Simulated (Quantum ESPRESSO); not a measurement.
Optical-spectrum calculation, with input and output: TiO$_{2}$ (part 1 of 3)

System: TiO$_{2}$ (12 atoms in the cell).
Method: Kohn-Sham DFT of a periodic cell, RPBE with D3, SG15 PBE 1.2, no spin polarisation (Quantum ESPRESSO 7.5).

The structure derives from a Materials Project entry.

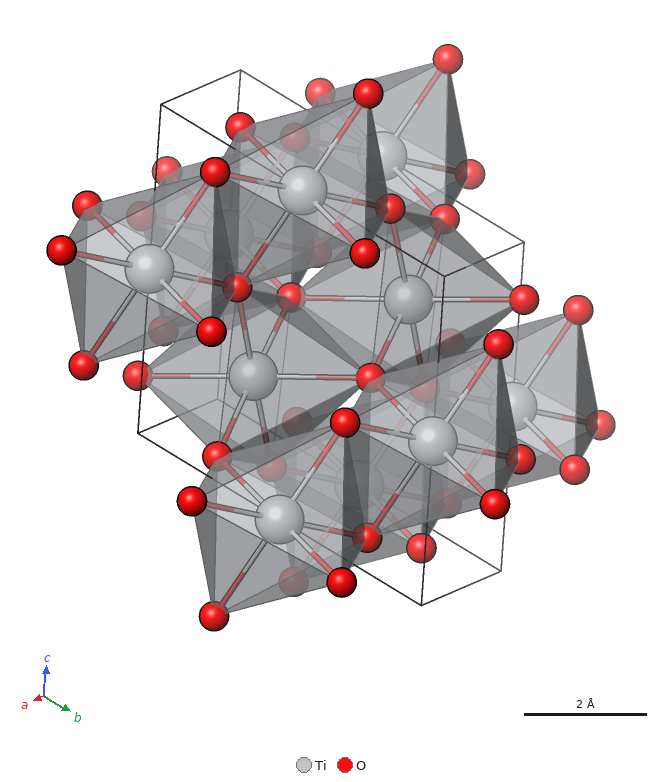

*The structure (polyhedral view of the cell of the calculation, seen slightly off an axis; polyhedra are completed across the faces of the cell).*

## The input
```
&CONTROL
  calculation = 'scf'
  prefix = 'pwscf'
  outdir = './tmp'
  pseudo_dir = './pseudo'
  tprnfor = .true.
  tstress = .true.
  disk_io = 'low'
/
&SYSTEM
  ibrav = 0
  nat = 12
  ntyp = 2
  ecutwfc = 70
  nbnd = 99
  input_dft = 'rpbe'
  occupations = 'fixed'
  vdw_corr = 'grimme-d3'
  dftd3_version = 3
  nosym = .true.
  noinv = .true.
/
&ELECTRONS
  conv_thr = 2.4d-09
  electron_maxstep = 120
  mixing_beta = 0.5
/
ATOMIC_SPECIES
Ti    47.8670 Ti_ONCV_PBE-1.2.upf
O     15.9990 O_ONCV_PBE-1.2.upf
CELL_PARAMETERS angstrom
  -2.9731600000    3.2873690000    3.2874020000
   2.9731600000   -3.2873690000    3.2874020000
   2.9731600000    3.2873690000   -3.2874020000
ATOMIC_POSITIONS crystal
Ti     0.0000000000    0.5000000000    0.0000000000
Ti     0.0000000000    0.0000000000    0.5000000000
Ti     0.4952450000    0.2452450000    0.2500000000
Ti     0.5047550000    0.7547550000    0.7500000000
O      0.6950810000    0.6952300000    0.5001490000
O      0.6950810000    0.1949320000    0.9998510000
O      0.8045160000    0.7496170000    0.0548990000
O      0.1947180000    0.7496170000    0.4451010000
O      0.8052820000    0.2503830000    0.5548990000
O      0.3049190000    0.8050680000    0.0001490000
O      0.1954840000    0.2503830000    0.9451010000
O      0.3049190000    0.3047700000    0.4998510000
K_POINTS automatic
3 3 3 0 0 0
```

## File epsilon.in
```
&INPUTPP
  prefix = 'pwscf'
  outdir = './tmp'
  calculation = 'eps'
/
&ENERGY_GRID
  smeartype = 'gauss'
  intersmear = 0.2
  intrasmear = 0
  wmin = 0
  wmax = 25
  nw = 251
/
```

Launch command:
```bash
OMP_NUM_THREADS=1 pw.x -in pw.in > pw.out
OMP_NUM_THREADS=1 epsilon.x -in epsilon.in > epsilon.out
```

## Log
```
This program is part of the open-source Quantum ESPRESSO suite
     for quantum simulation of materials; please cite
         "P. Giannozzi et al., J. Phys.:Condens. Matter 21 395502 (2009);
         "P. Giannozzi et al., J. Phys.:Condens. Matter 29 465901 (2017);
         "P. Giannozzi et al., J. Chem. Phys. 152 154105 (2020);
          URL
     in publications or presentations arising from this work. More details at

     IMPORTANT: XC functional enforced from input :
     Exchange-correlation= RPBE
                           (   1   4  44   4   0   0   0)
     Any further DFT definition will be discarded
     Please, verify this is what you really want

     G-vector sticks info
     --------------------
     sticks:   dense  smooth     PW     G-vecs:    dense   smooth      PW
     Sum        2317    2317    655                68609    68609   10489

     Using Slab Decomposition

     bravais-lattice index     =            0
     lattice parameter (alat)  =      10.4284  a.u.
     unit-cell volume          =     867.3136 (a.u.)^3
     number of atoms/cell      =           12
     number of atomic types    =            2
     number of electrons       =        96.00
     number of Kohn-Sham states=           99
     kinetic-energy cutoff     =      70.0000  Ry
     charge density cutoff     =     280.0000  Ry
     scf convergence threshold =      2.4E-09
     mixing beta               =       0.5000
     number of iterations used =            8  plain     mixing
     Exchange-correlation= RPBE
                           (   1   4  44   4   0   0   0)

     celldm(1)=  10.428393  celldm(2)=   0.000000  celldm(3)=   0.000000
     celldm(4)=   0.000000  celldm(5)=   0.000000  celldm(6)=   0.000000

     crystal axes: (cart. coord. in units of alat)
               a(1) = (  -0.538765   0.595703   0.595709 )
               a(2) = (   0.538765  -0.595703   0.595709 )
               a(3) = (   0.538765   0.595703  -0.595709 )

     reciprocal axes: (cart. coord. in units 2 pi/alat)
               b(1) = ( -0.000000  0.839344  0.839336 )
               b(2) = (  0.928048 -0.000000  0.839336 )
               b(3) = (  0.928048  0.839344  0.000000 )

     PseudoPot. # 1 for Ti read from file:
     Ti_ONCV_PBE-1.2.upf
     Pseudo is Norm-conserving, Zval = 12.0
     Generated using ONCVPSP code by D. R. Hamann
     Using radial grid of  602 points,  6 beta functions with:
                l(1) =   0
                l(2) =   0
                l(3) =   1
                l(4) =   1
                l(5) =   2
                l(6) =   2

     PseudoPot. # 2 for O  read from file:
     O_ONCV_PBE-1.2.upf
     Pseudo is Norm-conserving, Zval =  6.0
     Generated using ONCVPSP code by D. R. Hamann
     Using radial grid of  602 points,  4 beta functions with:
                l(1) =   0
                l(2) =   0
                l(3) =   1
                l(4) =   1

     atomic species   valence    mass     pseudopotential
     Ti               12.00    47.86700     Ti( 1.00)
     O                 6.00    15.99900     O ( 1.00)

     No symmetry found

   Cartesian axes

     site n.     atom                  positions (alat units)
         1        Ti     tau(   1) = (   0.2693827  -0.2978516   0.2978546  )
         2        Ti     tau(   2) = (   0.2693827   0.2978516  -0.2978546  )
         3        Ti     tau(   3) = (   0.0000000   0.2978516   0.2921894  )
         4        Ti     tau(   4) = (   0.5387655   0.2978516   0.3035198  )
         5        O      tau(   5) = (   0.2695433   0.2978516   0.5302777  )
         6        O      tau(   6) = (   0.2692222   0.8935548  -0.0654315  )
         7        O      tau(   7) = (  -0.0000000   0.0654070   0.8931075  )
         8        O      tau(   8) = (   0.5387655  -0.0654070   0.2973983  )
         9        O      tau(   9) = (  -0.0000000   0.6611102   0.2983109  )
        10        O      tau(  10) = (   0.2695433  -0.2978516   0.6611407  )
        11        O      tau(  11) = (   0.5387655   0.5302962  -0.2973983  )
        12        O      tau(  12) = (   0.2692222   0.2978516   0.0654315  )

     --------------------------------------------
     DFT-D3 Dispersion Correction (3-body terms):
     --------------------------------------------
       Reference C6 values for interpolation:

         atom   Coordination number   C6
         O          0.000            31.01
         O          0.993            25.63
         O          1.989            20.74
         Ti         0.000          2723.84
         Ti         1.830           604.00
         Ti         3.868           643.18

       Values used:

         atom   Coordination number  R0_AB[au]  C6      C8
         Ti         9.058            3.557    643.18  76289.64
         Ti         9.058            3.557    643.18  76289.64
         Ti         9.056            3.557    643.18  76289.64
         Ti         9.056            3.557    643.18  76289.64
         O          3.010            2.345     20.74    418.58
         O          3.010            2.345     20.74    418.58
         O          3.011            2.345     20.74    418.58
         O          3.011            2.345     20.74    418.58
         O          3.011            2.345     20.74    418.58
         O          3.010            2.345     20.74    418.58
         O          3.011            2.345     20.74    418.58
         O          3.010            2.345     20.74    418.58

         Molecular C6 ( Ry / a.u.^6 ) =     18164.36

     number of k points=    27
                       cart. coord. in units 2pi/alat
        k(    1) = (   0.0000000   0.0000000   0.0000000), wk =   0.0740741
        k(    2) = (   0.3093492   0.2797814   0.0000000), wk =   0.0740741
        k(    3) = (  -0.3093492  -0.2797814   0.0000000), wk =   0.0740741
        k(    4) = (   0.3093492  -0.0000000   0.2797786), wk =   0.0740741
        k(    5) = (   0.6186984   0.2797814   0.2797786), wk =   0.0740741
        k(    6) = (  -0.0000000  -0.2797814   0.2797786), wk =   0.0740741
        k(    7) = (  -0.3093492   0.0000000  -0.2797786), wk =   0.0740741
        k(    8) = (  -0.0000000   0.2797814  -0.2797786), wk =   0.0740741
        k(    9) = (  -0.6186984  -0.2797814  -0.2797786), wk =   0.0740741
        k(   10) = (  -0.0000000   0.2797814   0.2797786), wk =   0.0740741
        k(   11) = (   0.3093492   0.5595628   0.2797786), wk =   0.0740741
        k(   12) = (  -0.3093492  -0.0000000   0.2797786), wk =   0.0740741
        k(   13) = (   0.3093492   0.2797814   0.5595571), wk =   0.0740741
        k(   14) = (   0.6186984   0.5595628   0.5595571), wk =   0.0740741
        k(   15) = (  -0.0000000  -0.0000000   0.5595571), wk =   0.0740741
        k(   16) = (  -0.3093492   0.2797814  -0.0000000), wk =   0.0740741
        k(   17) = (  -0.0000000   0.5595628  -0.0000000), wk =   0.0740741
        k(   18) = (  -0.6186984  -0.0000000  -0.0000000), wk =   0.0740741
        k(   19) = (   0.0000000  -0.2797814  -0.2797786), wk =   0.0740741
        k(   20) = (   0.3093492  -0.0000000  -0.2797786), wk =   0.0740741
        k(   21) = (  -0.3093492  -0.5595628  -0.2797786), wk =   0.0740741
        k(   22) = (   0.3093492  -0.2797814  -0.0000000), wk =   0.0740741
        k(   23) = (   0.6186984  -0.0000000  -0.0000000), wk =   0.0740741
        k(   24) = (  -0.0000000  -0.5595628  -0.0000000), wk =   0.0740741
        k(   25) = (  -0.3093492  -0.2797814  -0.5595571), wk =   0.0740741
        k(   26) = (  -0.0000000  -0.0000000  -0.5595571), wk =   0.0740741
        k(   27) = (  -0.6186984  -0.5595628  -0.5595571), wk =   0.0740741

     Dense  grid:    68609 G-vectors     FFT dimensions: (  60,  60,  60)

     Initial potential from superposition of free atoms

     starting charge      95.5535, renormalised to      96.0000
     Starting wfcs are random

     Self-consistent Calculation

     iteration #  1     ecut=    70.00 Ry     beta= 0.50
     Davidson diagonalization with overlap
     ethr =  1.00E-02,  avg # of iterations = 10.3

     total energy              =    -717.13025813 Ry
     estimated scf accuracy    <       5.52547156 Ry

     iteration #  2     ecut=    70.00 Ry     beta= 0.50
     Davidson diagonalization with overlap
     ethr =  5.76E-03,  avg # of iterations =  2.0

     total energy              =    -715.21286203 Ry
     estimated scf accuracy    <      20.34300060 Ry

     iteration #  3     ecut=    70.00 Ry     beta= 0.50
     Davidson diagonalization with overlap
     ethr =  5.76E-03,  avg # of iterations =  1.0

     total energy              =    -719.30937708 Ry
     estimated scf accuracy    <       1.11705479 Ry

     iteration #  4     ecut=    70.00 Ry     beta= 0.50
     Davidson diagonalization with overlap
     ethr =  1.16E-03,  avg # of iterations =  1.0

     total energy              =    -719.21241927 Ry
     estimated scf accuracy    <       0.36994342 Ry

     iteration #  5     ecut=    70.00 Ry     beta= 0.50
     Davidson diagonalization with overlap
     ethr =  3.85E-04,  avg # of iterations =  1.1

     total energy              =    -719.27083789 Ry
     estimated scf accuracy    <       0.00177748 Ry

     iteration #  6     ecut=    70.00 Ry     beta= 0.50
     Davidson diagonalization with overlap
     ethr =  1.85E-06,  avg # of iterations =  6.2

     total energy              =    -719.26945285 Ry
     estimated scf accuracy    <       0.00692496 Ry

     iteration #  7     ecut=    70.00 Ry     beta= 0.50
     Davidson diagonalization with overlap
     ethr =  1.85E-06,  avg # of iterations =  1.2

     total energy              =    -719.27041058 Ry
     estimated scf accuracy    <       0.00003162 Ry

     iteration #  8     ecut=    70.00 Ry     beta= 0.50
     Davidson diagonalization with overlap
     ethr =  3.29E-08,  avg # of iterations =  2.0

     total energy              =    -719.27041970 Ry
     estimated scf accuracy    <       0.00000379 Ry

     iteration #  9     ecut=    70.00 Ry     beta= 0.50
     Davidson diagonalization with overlap
     ethr =  3.94E-09,  avg # of iterations =  2.0

     total energy              =    -719.27042012 Ry
     estimated scf accuracy    <       0.00000102 Ry

     iteration # 10     ecut=    70.00 Ry     beta= 0.50
     Davidson diagonalization with overlap
     ethr =  1.07E-09,  avg # of iterations =  1.0

     total energy              =    -719.27042034 Ry
     estimated scf accuracy    <       0.00000018 Ry

     iteration # 11     ecut=    70.00 Ry     beta= 0.50
     Davidson diagonalization with overlap
     ethr =  1.89E-10,  avg # of iterations =  1.0

     total energy              =    -719.27042034 Ry
     estimated scf accuracy    <       0.00000007 Ry

     iteration # 12     ecut=    70.00 Ry     beta= 0.50
     Davidson diagonalization with overlap
     ethr =  6.80E-11,  avg # of iterations =  1.0

     total energy              =    -719.27042035 Ry
     estimated scf accuracy    <       0.00000001 Ry

     iteration # 13     ecut=    70.00 Ry     beta= 0.50
     Davidson diagonalization with overlap
     ethr =  1.12E-11,  avg # of iterations =  1.0

     End of self-consistent calculation

          k = 0.0000 0.0000 0.0000 (  8579 PWs)   bands (ev):

   -48.1015 -48.0854 -48.0600 -48.0528 -24.5986 -24.5924 -24.3939 -24.3925
   -24.2689 -24.2613 -24.2559 -24.2505 -24.2501 -24.2471 -24.1980 -24.1687
    -9.0984  -7.9927  -7.8777  -7.8775  -7.6154  -7.6142  -7.3238  -7.3220
     3.3223   3.7479   4.2803   4.4248   4.4255   4.4881   4.4909   5.2260
     5.2263   5.4893   5.4907   6.2118   6.2142   6.4252   6.4281   7.0132
     7.7047   7.7112   8.2221   8.2353   8.2356   8.4635   8.4650   8.9040
    10.8021  11.0911  11.3362  11.3932  11.4166  11.4969  11.5208  12.0882
    12.0965  12.1122  12.1273  13.1439  13.3582  14.6230  14.6274  14.7717
    14.7769  15.3498  15.3544  16.2599  16.8585  20.6557  20.6595  20.8358
    20.8394  22.9879  22.9958  23.4744  23.6955  23.6955  24.6085  25.4083
    25.8767  25.8801  26.7653  27.8286  27.8522  28.1003  28.1053  28.4682
    28.4685  28.6263  30.1489  31.8920  32.4660  32.4992  32.8665  32.8968
    33.0687  33.0720  33.9472

          k = 0.3093 0.2798 0.0000 (  8577 PWs)   bands (ev):

   -48.0901 -48.0783 -48.0694 -48.0619 -24.5056 -24.4933 -24.3681 -24.3446
   -24.3136 -24.3043 -24.2918 -24.2852 -24.2543 -24.2484 -24.2439 -24.2381
    -8.6866  -8.0213  -7.8601  -7.8305  -7.7461  -7.6130  -7.5917  -7.4699
     3.8185   4.3458   4.4153   4.4502   4.4713   4.6251   4.7902   5.0301
     5.2668   5.3743   5.8435   6.0592   6.5595   6.6304   6.6412   6.8503
     6.9039   7.0485   7.4219   7.7458   7.8551   7.8988   8.1854   8.5492
    11.2015  11.2568  11.2952  11.6721  11.8030  11.8751  11.9203  11.9575
    11.9579  12.1143  12.5097  12.9488  13.7743  13.8784  14.6120  14.6708
    14.7625  15.0286  15.4616  15.7909  18.2621  20.3976  21.4283  21.4371
    21.6884  22.6795  23.6347  23.8556  24.1929  24.2475  24.5044  25.0858
    26.0142  26.3761  26.5709  26.7047  26.9471  27.2254  28.1130  28.1629
    28.2488  29.1933  29.4103  30.7993  31.0559  31.2683  32.4713  33.0012
    33.2210  33.3403  33.3802

          k =-0.3093-0.2798 0.0000 (  8577 PWs)   bands (ev):
```

The Quantum ESPRESSO run behind this (12 atoms in its input) took 10 min on one thread of Arm Neoverse V2. The host was shared, so the time is rough.
